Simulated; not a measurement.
System: SiC, space group P6_3mc (No. 186).

Starting cell:
```xyz
8
Lattice="-3.0752 0.0000 0.0000 -1.5376 -2.6632 0.0000 0.0000 0.0000 10.0963" Properties=species:S:1:pos:R:3 pbc="T T T"
Si   -1.5376   -0.8877    9.1478
Si   -1.5376   -0.8877    4.0996
Si   -3.0752   -1.7755    1.5755
Si   -3.0752   -1.7755    6.6237
C    -1.5376   -0.8877    0.9485
C    -1.5376   -0.8877    5.9967
C    -3.0752   -1.7755    3.4726
C    -3.0752   -1.7755    8.5208
```

Computed with an electronic-structure code: rigid slide of a crystal across a plane by tilting cell vector c, one fault a cell, unrelaxed, by plane-wave density functional theory with PAW datasets, free energies less that of the undisturbed cell; scalar-relativistic. Level: r2SCAN, no spin polarisation.

wave cutoff 500 eV; k mesh 8×8×3; occupations Gaussian; smearing width 0.05 eV; k shift (0, 0, 0) (mesh steps); start relaxed; height of the cut 0 (fraction of cell vector c); slip vector (1, 1) (multiples of cell vectors a and b).

What does the calculation give for the fault energy, shear traction and gap on the k mesh against slip? The slip takes the values 0.0000, 0.0833, 0.1667, 0.2500, 0.3333, 0.4167, 0.5000, 0.5833, 0.6667, 0.7500, 0.8333, 0.9167.

The highest fault energy among the points, a lower bound to the barrier to rigid slip along this vector, is 6300 mJ/m² at slip 0.333; a local minimum of 4080 mJ/m² at slip 0.583 lies on this line, which needn't make it a metastable fault. The shear traction goes from 0.00 GPa at slip 0.0000 to −26.34 GPa at 0.9167, not monotonically, with a high of 53.12 GPa at 0.1667 and a low of −40.14 GPa at 0.8333. The gap on the k mesh stays open and runs from 2.908 eV at slip 0.0000 to 2.653 eV at 0.9167, with its least value, 0.580 eV, at 0.7500. The spacing at cut is 1.9 Å.

```csv
slip (fraction of the slip vector),fault energy (mJ/m²),shear traction (GPa),gap on the k mesh (eV)
0.0000,0.0,0.00,2.908
0.0833,634.7,28.80,2.582
0.1667,2500.8,53.12,2.177
0.2500,4991.9,52.71,0.863
0.3333,6304.5,0.04,0.781
0.4167,5431.4,-29.90,0.655
0.5000,4331.4,-15.84,0.869
0.5833,4078.2,2.44,0.789
0.6667,4230.7,-0.01,0.758
0.7500,3721.3,-25.24,0.580
0.8333,2161.3,-40.14,1.517
0.9167,600.2,-26.34,2.653
```

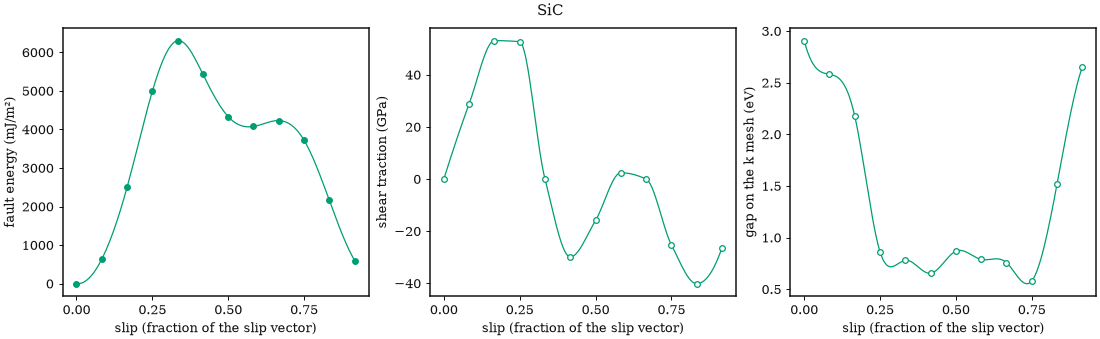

Caveats: odd k mesh can miss points on the zone edge.

Run times: 12 of the runs behind this (r2SCAN single point; inputs of 8 atoms) needed 3.8 to 14 s of wall time each (median 12 s), on 2 threads of Arm Neoverse V2. Launch command: `dft run input.yaml --threads 2 --pin off --max-ram 5120MiB --backend cpu --events-out ev --progress --plain --runs-dir out`. The hosts were shared, and the program was a development build.
